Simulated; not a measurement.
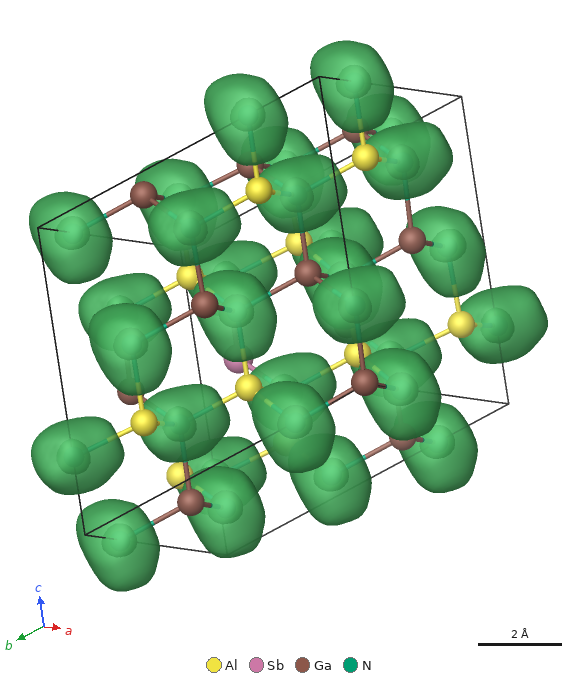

*Al8Ga7SbN16 (cell charge +2, with a compensating background) (cell with a defect). Isosurface of the electron localisation function at 0.65 (green), seen at an oblique angle. Core shells and regions of very low density are left out. Sticks mark near contacts.*

Method: DFT PBE, scalar-relativistic, plane waves, PAW.

Core electrons are frozen (PAW), and the valence fields are smoothed inside the atomic spheres.

### Describe the localisation domains.

At this value the surface marks out 16 regions on N in which the atom's valence shell and bonds are merged, counted in one cell of 32 atoms. Regions shared between cells count once. Profiles from the grid: Al–N (1.89 Å): the ELF peaks at about 0.90 between the atoms; a polar covalent bond. Ga–N (1.94 Å): the ELF peaks at about 0.85 in the valence shell of N, 0.7 Å from its nucleus, and is about 0.50 at the midpoint.

### Does the calculation make it a metal, or give it a gap?

It is gapped, with a Kohn–Sham gap of 3.4 eV on the k-point mesh, an upper bound to the gap of this method.

The PBE relaxation behind this (32 atoms in its input) needed 38 s on 4 threads (processor not recorded). Launch command: `dft run input.yaml --threads 4 --pin off --max-ram 6144MiB --backend cpu --events-out ev --progress --plain --runs-dir out`. The program was a development build.
